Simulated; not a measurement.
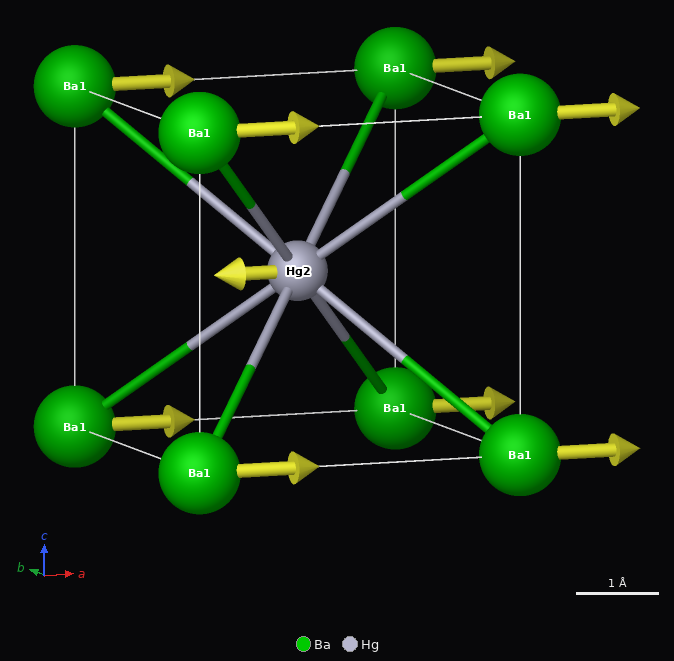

The lowest optical mode of crystalline BaHg, space group Pm-3m (No. 221), at the zone centre. Displacements are drawn as yellow arrows; their common scale and sign are arbitrary. The picture is a ball-and-stick view of the cell of the calculation, seen slightly off an axis.

The calculation used DFT PBE, scalar-relativistic, plane waves, PAW. Settings: plane-wave cutoff 420 eV; k-point mesh 10 × 10 × 10; occupations fermi dirac; smearing width 0.15 eV; no spin polarisation.

The frequencies depend somewhat on the k-mesh and the smearing.

Is the structure stable against all modes at this point?

Yes: this softest mode has a real frequency, and so have all others here. That speaks for this wave vector alone: the rest of the zone isn't judged here. This is the T₁u mode (triply degenerate; one member of the set is drawn) at 8.1 meV, the only optical level, infrared-active by symmetry. The Ba sublattice moves against the Hg sublattice, along a; the kinetic energy is shared as Ba 59 %, Hg 41 %. In this calculation the crystal has no gap, so free carriers would screen its infrared response.

The PBE phonon run behind this took 56 s of wall time on one thread (processor not recorded). The program was a development build.
